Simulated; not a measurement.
## Nudged elastic band of Be (part 2 of 3)

Be (defect cell, 23 atoms in the cell); DFT PBEsol, scalar-relativistic, plane waves, PAW, no spin polarisation; cutoff 420 eV, 6×6×4 k-mesh, Gaussian smearing of 0.1 eV. The structure derives from a Materials Project entry. It belongs to a series of runs on one base structure; here: band between the two ends.

Geometry of the input (Å; fractional positions):
```
-4.9857  2.4928  -2.4928
-2.4928  -2.4928  -4.9857
-4.9857  -2.4928  2.4928
Be 0.9131  0.6667  0.2843
Be 0.4344  0.6667  0.7389
Be 0.5413  0.6667  0.3576
Be 0.6702  0.6667  -0.0343
Be 0.0420  0.6667  0.8924
Be 0.1489  0.6667  0.5111
Be 0.2917  0.6667  0.1250
Be 0.7072  0.3223  0.8697
Be 0.8310  0.3601  0.5042
Be 0.9503  0.3494  0.1250
Be 0.4628  0.3245  0.6250
Be 0.5879  0.3263  0.2428
Be 0.0590  0.3601  0.7458
Be 0.2205  0.3223  0.3803
Be 0.3358  0.3263  0.0072
Be 0.7523  -0.0267  0.7458
Be 0.8761  0.0110  0.3803
Be 0.3629  0.0110  0.8697
Be 0.5244  -0.0267  0.5042
Be 0.6330  -0.0161  0.1250
Be 0.1206  0.0089  0.6250
Be 0.2475  0.0070  0.2428
Be -0.0046  0.0070  0.0072
```

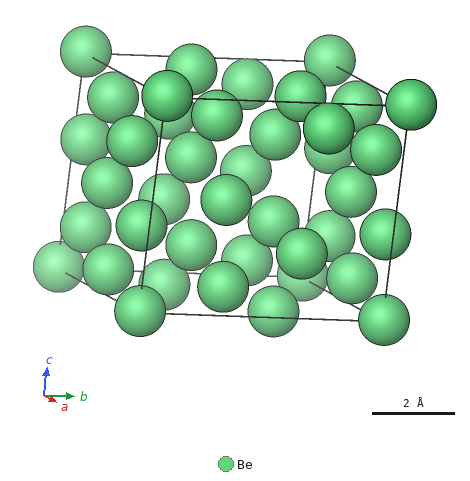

Fig. 1: The input geometry (spheres-only view of the cell of the calculation, seen slightly off an axis).

**Log, continued**
```
SCF iter   1: F=—  HF=-2076.316103 eV  |F-HF|=—  |Δ(HF+E_count)|=         —  Δρ=2.15e-3  dr2=1.84e-2  ethr=4.04e-5  ⟨swp⟩=4.0  Hψ=15288  notcnv=0  defer=5
SCF iter   2: F=—  HF=-2076.312227 eV  |F-HF|=—  |Δ(HF+E_count)|=   3.88e-3  Δρ=1.25e-3  dr2=6.21e-3  ethr=4.01e-5  ⟨swp⟩=1.0  Hψ=3592  notcnv=0  defer=1
SCF iter   3: F=—  HF=-2076.310148 eV  |F-HF|=—  |Δ(HF+E_count)|=   2.08e-3  Δρ=8.93e-5  dr2=2.32e-5  ethr=1.35e-5  ⟨swp⟩=2.8  Hψ=4949  notcnv=0  defer=1
SCF iter   4: F=—  HF=-2076.310163 eV  |F-HF|=—  |Δ(HF+E_count)|=   1.46e-5  Δρ=9.77e-6  dr2=2.65e-7  ethr=5.05e-8  ⟨swp⟩=2.7  Hψ=5108  notcnv=0  defer=1
SCF iter   5: F=-2076.310163 eV  HF=-2076.310163 eV  |F-HF|=3.80e-9  |Δ(HF+E_count)|=   5.89e-8  Δρ=2.00e-6  dr2=9.29e-9  ethr=2.17e-10  ⟨swp⟩=4.0  Hψ=8013  notcnv=0
SCF 8 converged in 5 iterations: F = -2076.310163 eV  dr2 = 9.29e-9
NEB iter   2: max|band force component| = 1.831e-1 eV/Å  barrier→ = 0.4608 eV  barrier← = 0.4608 eV  CI = image 2  Δτ_max = 0.0363 Å  (15 SCF iters)
NEB image 1
iter 1 solved again at ethr=2.50e-5 eV; its pass at ethr=3.10e-3 eV (dr2=1.15e-2 eV) is discarded
SCF iter   1: F=—  HF=-2076.332903 eV  |F-HF|=—  |Δ(HF+E_count)|=         —  Δρ=1.71e-3  dr2=1.13e-2  ethr=2.50e-5  ⟨swp⟩=2.1  Hψ=14967  notcnv=0  defer=2
preconditioner: auto → Kerker (q_TF=auto, 2.162 Å⁻¹)  [metal: Δε(μ)=0.017 eV  Ē_g=9.218 eV  σ=0.100 eV  W_gap=0.09  n_scr=26 (ndim 8)  ℏωp=18.5 eV  f_vac=0.000  D(μ)=2.00/eV (n_scr^D=12)]
SCF iter   2: F=—  HF=-2076.330447 eV  |F-HF|=—  |Δ(HF+E_count)|=   2.46e-3  Δρ=1.02e-3  dr2=4.08e-3  ethr=2.46e-5  ⟨swp⟩=1.0  Hψ=3496  notcnv=0
SCF iter   3: F=—  HF=-2076.329003 eV  |F-HF|=—  |Δ(HF+E_count)|=   1.44e-3  Δρ=6.35e-5  dr2=1.19e-5  ethr=8.88e-6  ⟨swp⟩=2.6  Hψ=5169  notcnv=0
SCF iter   4: F=—  HF=-2076.328963 eV  |F-HF|=—  |Δ(HF+E_count)|=   3.95e-5  Δρ=7.40e-6  dr2=1.29e-7  ethr=2.59e-8  ⟨swp⟩=2.8  Hψ=5395  notcnv=0
SCF iter   5: F=-2076.328963 eV  HF=-2076.328963 eV  |F-HF|=1.39e-9  |Δ(HF+E_count)|=   2.95e-8  Δρ=1.34e-6  dr2=3.60e-9  ethr=2.17e-10  ⟨swp⟩=3.1  Hψ=7333  notcnv=0
SCF 9 converged in 5 iterations: F = -2076.328963 eV  dr2 = 3.60e-9
  greatest PAW one-centre occupation: 0.376 electrons in one spin orbital (limit 2), on the Be atom at site 0 (counted from 0), in its partial waves of l = 0
NEB image 2
iter 1 solved again at ethr=3.78e-5 eV; its pass at ethr=3.10e-3 eV (dr2=1.74e-2 eV) is discarded
SCF iter   1: F=—  HF=-2076.123385 eV  |F-HF|=—  |Δ(HF+E_count)|=         —  Δρ=2.17e-3  dr2=1.68e-2  ethr=3.78e-5  ⟨swp⟩=2.4  Hψ=15370  notcnv=0  defer=1
preconditioner: auto → Kerker (q_TF=auto, 2.162 Å⁻¹)  [metal: Δε(μ)=0.025 eV  Ē_g=9.206 eV  σ=0.100 eV  W_gap=0.14  n_scr=26 (ndim 8)  ℏωp=18.5 eV  f_vac=0.000  D(μ)=1.76/eV (n_scr^D=8)]
SCF iter   2: F=—  HF=-2076.119696 eV  |F-HF|=—  |Δ(HF+E_count)|=   3.69e-3  Δρ=1.27e-3  dr2=5.82e-3  ethr=3.64e-5  ⟨swp⟩=1.0  Hψ=3496  notcnv=0
SCF iter   3: F=—  HF=-2076.117641 eV  |F-HF|=—  |Δ(HF+E_count)|=   2.06e-3  Δρ=9.28e-5  dr2=3.62e-5  ethr=1.26e-5  ⟨swp⟩=2.4  Hψ=5186  notcnv=0
SCF iter   4: F=—  HF=-2076.117619 eV  |F-HF|=—  |Δ(HF+E_count)|=   2.11e-5  Δρ=1.10e-5  dr2=3.63e-7  ethr=7.88e-8  ⟨swp⟩=2.9  Hψ=5309  notcnv=0
SCF iter   5: F=-2076.117619 eV  HF=-2076.117619 eV  |F-HF|=5.42e-9  |Δ(HF+E_count)|=   8.83e-8  Δρ=2.40e-6  dr2=1.40e-8  ethr=2.17e-10  ⟨swp⟩=4.0  Hψ=8036  notcnv=0
SCF 10 converged in 5 iterations: F = -2076.117619 eV  dr2 = 1.40e-8
  greatest PAW one-centre occupation: 0.391 electrons in one spin orbital (limit 2), on the Be atom at site 0 (counted from 0), in its partial waves of l = 0
NEB image 3
iter 1 solved again at ethr=2.50e-5 eV; its pass at ethr=3.10e-3 eV (dr2=1.15e-2 eV) is discarded
SCF iter   1: F=—  HF=-2076.332857 eV  |F-HF|=—  |Δ(HF+E_count)|=         —  Δρ=1.71e-3  dr2=1.13e-2  ethr=2.50e-5  ⟨swp⟩=2.1  Hψ=14937  notcnv=0  defer=2
SCF iter   2: F=—  HF=-2076.330402 eV  |F-HF|=—  |Δ(HF+E_count)|=   2.45e-3  Δρ=1.02e-3  dr2=4.08e-3  ethr=2.46e-5  ⟨swp⟩=1.0  Hψ=3496  notcnv=0
SCF iter   3: F=—  HF=-2076.328958 eV  |F-HF|=—  |Δ(HF+E_count)|=   1.44e-3  Δρ=6.35e-5  dr2=1.19e-5  ethr=8.88e-6  ⟨swp⟩=2.6  Hψ=5169  notcnv=0
SCF iter   4: F=—  HF=-2076.328963 eV  |F-HF|=—  |Δ(HF+E_count)|=   5.39e-6  Δρ=7.42e-6  dr2=1.30e-7  ethr=2.59e-8  ⟨swp⟩=2.8  Hψ=5395  notcnv=0
SCF iter   5: F=-2076.328963 eV  HF=-2076.328963 eV  |F-HF|=1.38e-9  |Δ(HF+E_count)|=   3.01e-8  Δρ=1.33e-6  dr2=3.53e-9  ethr=2.17e-10  ⟨swp⟩=3.1  Hψ=7335  notcnv=0
SCF 11 converged in 5 iterations: F = -2076.328963 eV  dr2 = 3.53e-9
NEB iter   3: max|band force component| = 3.580e-2 eV/Å  barrier→ = 0.4306 eV  barrier← = 0.4306 eV  CI = image 2  Δτ_max = 0.0107 Å  (15 SCF iters)
NEB image 2
iter 1 solved again at ethr=7.90e-6 eV; its pass at ethr=3.10e-3 eV (dr2=3.63e-3 eV) is discarded
SCF iter   1: F=—  HF=-2076.121701 eV  |F-HF|=—  |Δ(HF+E_count)|=         —  Δρ=8.51e-4  dr2=3.63e-3  ethr=7.90e-6  ⟨swp⟩=2.2  Hψ=13566  notcnv=0
preconditioner: auto → Kerker (q_TF=auto, 2.162 Å⁻¹)  [metal: Δε(μ)=0.018 eV  Ē_g=9.206 eV  σ=0.100 eV  W_gap=0.10  n_scr=26 (ndim 8)  ℏωp=18.5 eV  f_vac=0.000  D(μ)=1.75/eV (n_scr^D=8)]
SCF iter   2: F=—  HF=-2076.120946 eV  |F-HF|=—  |Δ(HF+E_count)|=   7.55e-4  Δρ=5.00e-4  dr2=1.25e-3  ethr=7.88e-6  ⟨swp⟩=1.0  Hψ=3496  notcnv=0
SCF iter   3: F=—  HF=-2076.120526 eV  |F-HF|=—  |Δ(HF+E_count)|=   4.20e-4  Δρ=3.59e-5  dr2=3.74e-6  ethr=2.71e-6  ⟨swp⟩=2.4  Hψ=5100  notcnv=0
SCF iter   4: F=—  HF=-2076.120516 eV  |F-HF|=—  |Δ(HF+E_count)|=   9.83e-6  Δρ=4.90e-6  dr2=6.53e-8  ethr=2.17e-10  ⟨swp⟩=2.8  Hψ=11559  notcnv=0
SCF iter   5: F=-2076.120516 eV  HF=-2076.120516 eV  |F-HF|=1.12e-9  |Δ(HF+E_count)|=   1.85e-8  Δρ=9.73e-7  dr2=2.55e-9  ethr=1.42e-10  ⟨swp⟩=2.0  Hψ=9067  notcnv=0
SCF 12 converged in 5 iterations: F = -2076.120516 eV  dr2 = 2.55e-9
  greatest PAW one-centre occupation: 0.392 electrons in one spin orbital (limit 2), on the Be atom at site 0 (counted from 0), in its partial waves of l = 0
NEB image 1
NSCF: frozen V_eff on 76 k-points
NEB image 3
NSCF: frozen V_eff on 76 k-points
NEB image 2
NSCF: frozen V_eff on 76 k-points
the search or the solves at the SCF's close seem to have found levels that the self-consistency loop had missed (the run counts 3). By its estimate they hold under 1e-12 electrons; where the run keeps them, the occupations were computed again with them
NEB iter   4: max|band force component| = 2.953e-2 eV/Å  barrier→ = 0.4277 eV  barrier← = 0.4277 eV  CI = image 2  Δτ_max = 0.0000 Å  (5 SCF iters)
```

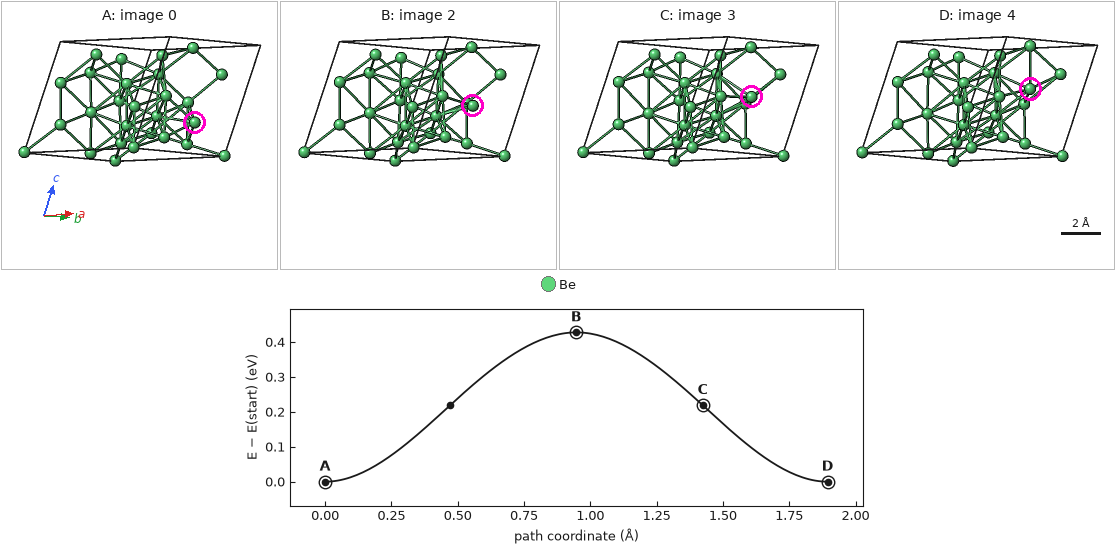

Fig. 2: Images of the last band (counted from 0; ball-and-stick, reduced simulation cell, seen at an oblique angle), with the moving atom and its periodic copies ringed, above the energy along the path; the line is a cubic interpolation that uses the forces. The highest image is number 2, 0.428 eV above the start and 0.428 eV above the end (the climbing image); start and end have the same energy. The path is 1.90 Å long, and Be1 moves most (1.77 Å). The band converged in 4 iterations.

```
SCF converged after 5 iterations
Free energy (F): -2076.120516 eV
Harris-Foulkes:  -2076.120516 eV  (|F-HF|=1.12e-9)
Internal energy: -2076.111766 eV  (E = F + TS)
E sigma→0 (E₀):  -2076.116141 eV
Entropy (-TS):   -0.008749 eV (-0.380 meV/atom)
Fermi energy:    7.993062 eV
--- Per-component energies (eV) ---
  E_band       = 132.841609
  E_kinetic    = 481.202887
  E_local      = 54.435392  (includes V_loc(G=0)·N_el)
  E_nonlocal   = 101.077333
  E_hartree    = 2.958178
  E_xc         = -451.585360
  E_vxc        = -478.599004  (∫ρ·V_xc dr)
  E_paw        = -1316.128928  (= ΣΔE_a)
  E_vpaw       = -31.191449  (= ΣTr[D̂ρ^β])
  E_aug_tail   = -0.000014  (compensation charges beyond the density's cutoff)
  E_ewald      = -948.290473
  E_core_change = 0.219221  (= ΣΔE_core)
  E_smearing   = -0.008749  (= −TS)
  E_closure    = -0.000000  (closes the sum)
  Σ components = -2076.120516   (vs F -2076.120516, Δ=0.00e0)
--- Forces (eV/Å), atoms counted from 1 ---
  atom   1  Be    -0.00000016    -0.00000010     0.00000006
  atom   2  Be     0.00874317     0.00809377    -0.00809381
  atom   3  Be    -0.01120346     0.00691918    -0.00691920
  atom   4  Be    -0.00811603    -0.00743507     0.00743490
  atom   5  Be     0.00811649     0.00743555    -0.00743545
  atom   6  Be     0.01120301    -0.00691978     0.00691979
  atom   7  Be    -0.00874284    -0.00809377     0.00809376
  atom   8  Be     0.01288207     0.01165695    -0.00181838
  atom   9  Be    -0.00916482    -0.01071444    -0.01527870
  atom  10  Be    -0.01173376    -0.00362831     0.00581061
  atom  11  Be    -0.00094261    -0.00547335     0.00298672
  atom  12  Be     0.00094243     0.00298674    -0.00547294
  atom  13  Be     0.01173370     0.00581036    -0.00362872
  atom  14  Be     0.00916443    -0.01527911    -0.01071402
  atom  15  Be    -0.01288205    -0.00181791     0.01165702
  atom  16  Be     0.01173375     0.00362872    -0.00581043
  atom  17  Be     0.00916445     0.01071407     0.01527899
  atom  18  Be     0.01288212     0.00181840    -0.01165692
  atom  19  Be    -0.00916483     0.01527879     0.01071447
  atom  20  Be    -0.01173381    -0.00581054     0.00362834
  atom  21  Be    -0.00094257    -0.00298672     0.00547339
  atom  22  Be     0.00094250     0.00547283    -0.00298670
  atom  23  Be    -0.01288210    -0.01165702     0.00181798
  max |Σ_I F_I| component: 9.08e-7 eV/Å
--- Band table (eV; the first three rows and the last of 76) ---
  k-point 0: bands = ["-3.3299", "-0.0132", "0.0096", "0.5263", "0.6042", "0.7862", "0.7959", "1.1754", "1.1794", "1.9206", "1.9885", "2.1879", "2.3162", "3.4260", "3.8231", "4.1621", "4.1632", "4.8042", "5.7687", "7.9225", "7.9875", "8.1004", "8.2553", "9.2801", "9.3806", "9.4529", "9.5531", "9.6460", "9.6944", "9.8578", "10.1477", "11.1195", "11.3921", "11.7713", "12.3442", "13.4185", "13.7310", "13.8537", "13.8544", "14.0442", "14.1683", "14.1978", "14.5420", "14.6528", "14.7547", "14.9473"]
  k-point 1: bands = ["-3.1221", "-1.4541", "0.4236", "0.6681", "0.8236", "0.8932", "1.0362", "1.3293", "1.5597", "1.8505", "1.9849", "2.4569", "2.5743", "3.2268", "3.4335", "4.0115", "4.6169", "4.9727", "5.5534", "6.9736", "7.6588", "7.7101", "8.3952", "8.4117", "8.8633", "8.9640", "9.6772", "9.7264", "10.6028", "10.8106", "11.2464", "11.4270", "12.0007", "12.3475", "12.4496", "12.7447", "12.8278", "13.7580", "13.8095", "13.8958", "14.1656", "14.4742", "14.5748", "14.6659", "14.8316", "14.9106"]
  k-point 2: bands = ["-2.5401", "-2.4521", "0.4544", "0.5631", "0.8125", "0.8381", "1.3966", "1.4440", "1.5219", "1.5235", "2.5805", "2.8398", "2.9638", "3.3191", "3.9332", "4.1888", "4.3504", "4.5140", "4.8026", "6.0405", "7.7926", "7.8032", "7.8112", "7.8210", "9.4239", "9.5924", "9.7232", "10.0063", "10.3112", "11.0122", "11.0240", "11.4154", "12.7249", "12.9854", "13.0384", "13.1441", "13.2992", "13.4905", "13.5971", "13.9125", "13.9981", "14.1045", "14.1652", "14.3083", "14.5433", "14.8611"]
  k-point 75: bands = ["-2.0119", "-1.9461", "-0.8947", "-0.8244", "0.0195", "0.0347", "1.1985", "1.2058", "3.1212", "3.2213", "3.4056", "3.4614", "3.6970", "3.8914", "3.9643", "4.1739", "4.9319", "5.2374", "5.5519", "5.8726", "6.5555", "7.4268", "7.8516", "7.9506", "8.6258", "8.7035", "8.8610", "9.0684", "9.2902", "9.9346", "10.7404", "11.3299", "11.3348", "11.3673", "11.4717", "11.5818", "12.3493", "12.4667", "13.1615", "13.6446", "13.8447", "14.2266", "14.9218", "15.0345", "15.6391", "15.9531"]
this run last wrote the band of iteration 4 to [file]; this run last wrote the band within `neb.f_tol` of iteration 3 to [file]
```

Cost: the PBEsol path search behind this (23 atoms in its input) took 2.7 min of wall time on 4 threads of Intel Xeon Platinum 8259CL (Skylake/Cascade Lake), with a peak memory of 2.1 GiB. The command was `dft run input.yaml --threads 4 --pin off --max-ram 9216MiB --backend cpu --events-out ev --progress --plain --runs-dir out`. The host was shared, and the program was a development build.
